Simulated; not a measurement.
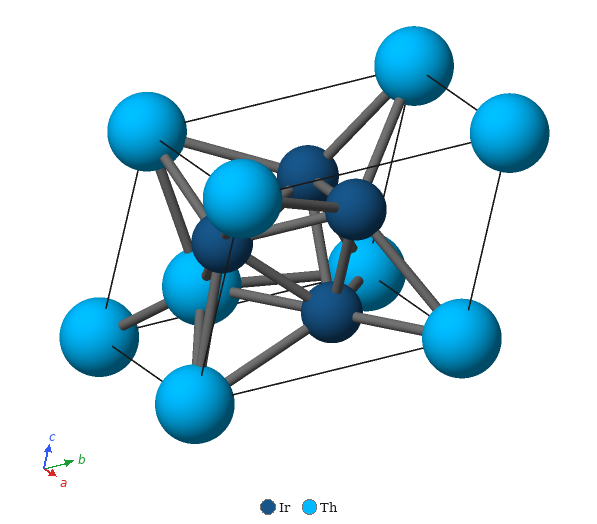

Ball-and-stick representation of a periodic structure, projected slightly off an axis. Atoms at the boundary of the simulation cell (the box) are drawn once for each face, edge or corner they touch.

```xyz
6
Lattice="0.0000 3.8243 3.8243 3.8243 0.0000 3.8243 3.8243 3.8243 0.0000" Properties=species:S:1:pos:R:3 pbc="T T T"
Ir    4.7804    4.7804    4.7804
Ir    4.7804    2.8682    2.8682
Ir    2.8682    2.8682    4.7804
Ir    2.8682    4.7804    2.8682
Th    0.0000    0.0000    0.0000
Th    1.9122    1.9122    1.9122
```

The numbers come from an electronic-structure code, DFT, PAW plane waves, PBE, using a 420 eV plane-wave basis, a 6×6×6 grid in reciprocal space, cold smearing of 0.012 eV, no spin polarisation.

State the Bader charges by element.

Th +1.60 e; Ir -0.80 e.

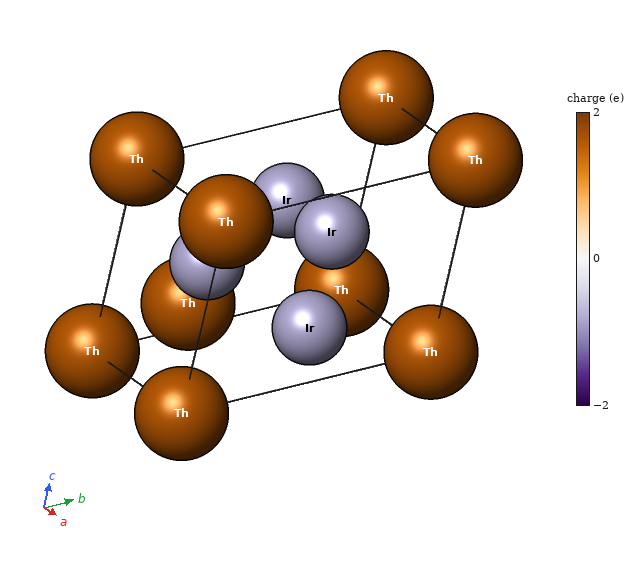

The atoms coloured by those charges.

Provenance: a structure as deposited in the Crystallography Open Database, scaled to 100.3 % of the listed volume; not relaxed. It went into a calculation with the program.

At this level of theory the cell isn't at rest (compressed, at 5 GPa), so its distances can differ from those at equilibrium, the more so the softer the solid.

The run behind this (6 atoms in its input) took 35 s of wall time on one thread (processor not recorded). The program was a development build.
